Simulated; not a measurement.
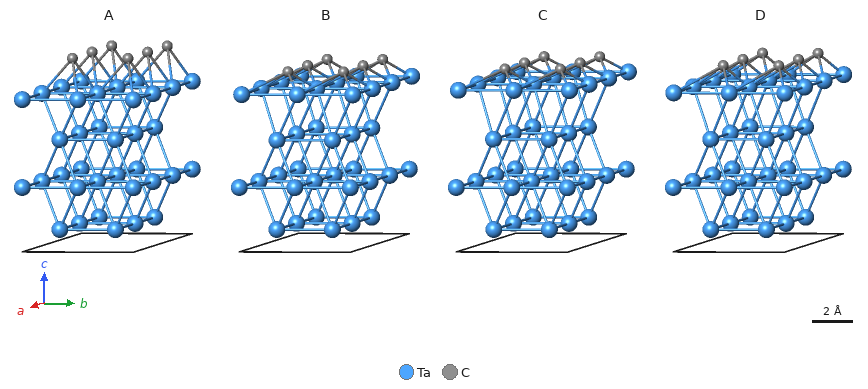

4 geometries from one constrained relaxation of a slab of composition Ta₄C (cut from the Im-3m phase), in shuffled order. A ball-and-stick model of the 3 × 2 repeat of the cell, outlined in the plane, without the vacuum, seen slightly off an axis.

Case: C put at a hollow Ta-Ta-Ta site. The slab is the (1 1 0) face of Ta with C on it. 2 atoms are held fixed.

Level of theory: DFT PBEsol, scalar-relativistic, plane waves, PAW. Set-up: plane-wave cutoff 420 eV; k-point mesh 11 × 11 × 1; occupations gaussian; smearing width 0.1 eV; no spin polarisation; dipole correction; atoms relaxed in a fixed cell; force threshold 0.03 eV/Å; at most 70 steps.

> Put them in the order of the run, from the start to the converged end.

A, D, C, B. They are steps 0, 2, 3, 6, at +2.473 eV per cell of the calculation, +0.410 eV per cell of the calculation, +91.4 meV per cell of the calculation relative to the last. Over 6 geometry steps the energy falls by 2.473 eV per cell of the calculation. Largest force component left free by the constraints: 3.5 eV/Å at the start, 0.021 eV/Å at the end. The C atom moves most: 0.69 Å at 8° to the normal (−c side). By element the largest moves are C 0.69 Å, Ta 0.29 Å. The lattice vectors keep their values. Near-neighbour distances that change, for instance: C–Ta 2.641 → 1.987 Å, C–Ta 3.640 → 3.017 Å, C–Ta 2.465 → 2.043 Å, Ta–Ta 3.210 → 3.508 Å. Bond angles that change, for instance: Ta–C–Ta 76.8° → 111.3°, Ta–C–Ta 67.5° → 89.6°.

Limits of the set-up: the periodic images lie only 2.8 Å apart, so the values are limited by the cell's size.

The PBEsol relaxation behind this (5 atoms in its input) took 74 s on one thread of Intel Xeon 6975P-C (Granite Rapids), with a peak memory of 0.56 GiB. Command: `dft run input.yaml --threads 1 --pin off --max-ram 2560MiB --backend cpu --events-out ev --progress --plain --runs-dir out`. The host was shared with other jobs. The program was a development build.
